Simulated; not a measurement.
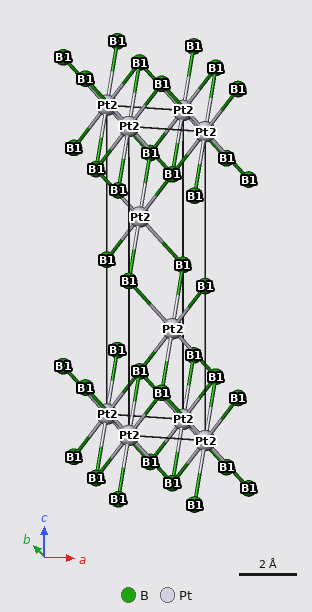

This is a symmetric starting cell of BPt (made from another compound by putting B in place of In). A ball-and-stick model of the conventional cell (3 times the calculation's cell), seen from a free direction. Lengths and directions refer to the drawn axes.

Method: DFT PBE, scalar-relativistic, plane waves, PAW. Settings: plane-wave cutoff 420 eV; k-point mesh 18 × 18 × 18; occupations gaussian; smearing width 0.1 eV; no spin polarisation.

Now this is done to it. The cell is strained by +2.7 % along c and −3.3 % across it (volume −4.1 %), the atoms keeping their fractional coordinates. No relaxation follows. The starting cell wasn't computed here and needn't be at equilibrium, so the pressure needn't be due to the change alone.

Input file:
```yaml
crystal:
  lattice:
    - [1.3381018308, 0.7725534522, 3.8874670038]
    - [-1.3381018308, 0.7725534522, 3.8874670038]
    - [0.0, -1.5451069044, 3.8874670038]
  atoms:
    - { symbol: B, position: [0.5, 0.5, 0.5] }
    - { symbol: Pt, position: [0.0, 0.0, 0.0] }
basis:
  ecutwfc: 420
kpoints:
  mp_grid: { grid: [18, 18, 18] }
hamiltonian:
  xc: pbe
scf:
  occupations: { method: gaussian, width: 0.1 }
output:
  forces: true
  stress: true
  eigenvalues: true
  populations: true
```

Q: What is the effect?

A: The pressure is −7.4 GPa (not all of it need come from the change, since the unchanged cell can be under pressure at this level too). The principal stresses (compression positive) are −45.0 GPa along c and 11.4 GPa across it. All forces vanish by symmetry. Some distances before and after: B–Pt 2.478 → 2.483 Å. The space group stays R-3m (No. 166).

The changed structure in the same view:

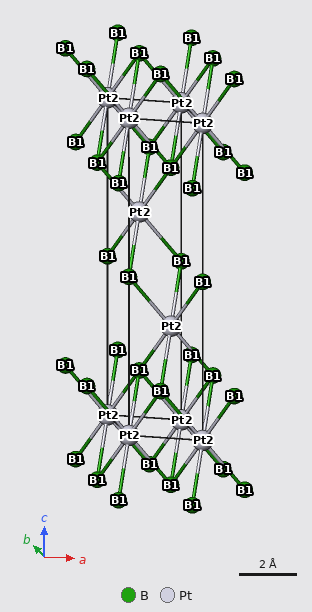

Run time: the PBE single point behind this (2 atoms in its input) took 12 s of wall time on one thread (processor not recorded). The program was a development build.
